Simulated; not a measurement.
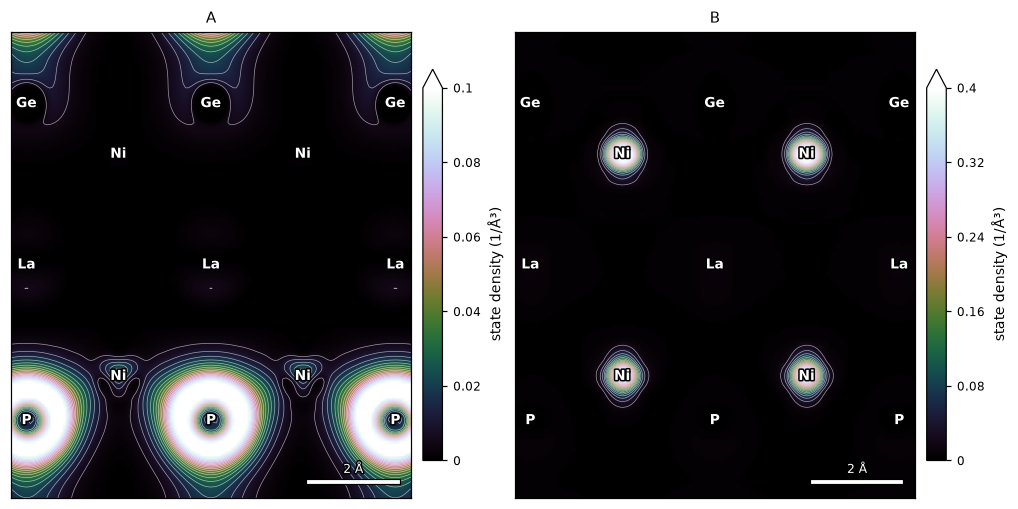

La$_{2}$Ni$_{4}$Ge$_{3}$P: densities of the states in two energy windows, on the (010) plane of the conventional cell.

Space group P4mm; computed without spin polarisation. The cell comes from a database of computed structures, not from a measurement.

Theory: DFT PBE, scalar-relativistic, plane waves, PAW.

Core electrons are frozen (PAW), so the fields are smoothed inside the atomic spheres.

### The windows, about the Fermi level, are −11.8 to −10.8 eV and −0.25 to +0.25 eV. Which panel shows which?

Panel A: −11.8 to −10.8 eV, a separate group of bands, mainly P 3s (60 %) and Ni 4s (10 %).
Panel B: −0.25 to +0.25 eV, the states at the Fermi level, mainly Ni 3d (50 %), La 5d (20 %) and Ge 4p (20 %).
The characters are Löwdin shares on a minimal set of atomic orbitals.

Cost of the run: 2.1 min on 2 threads of Arm Neoverse N1, on a shared host, peak memory 0.85 GiB.
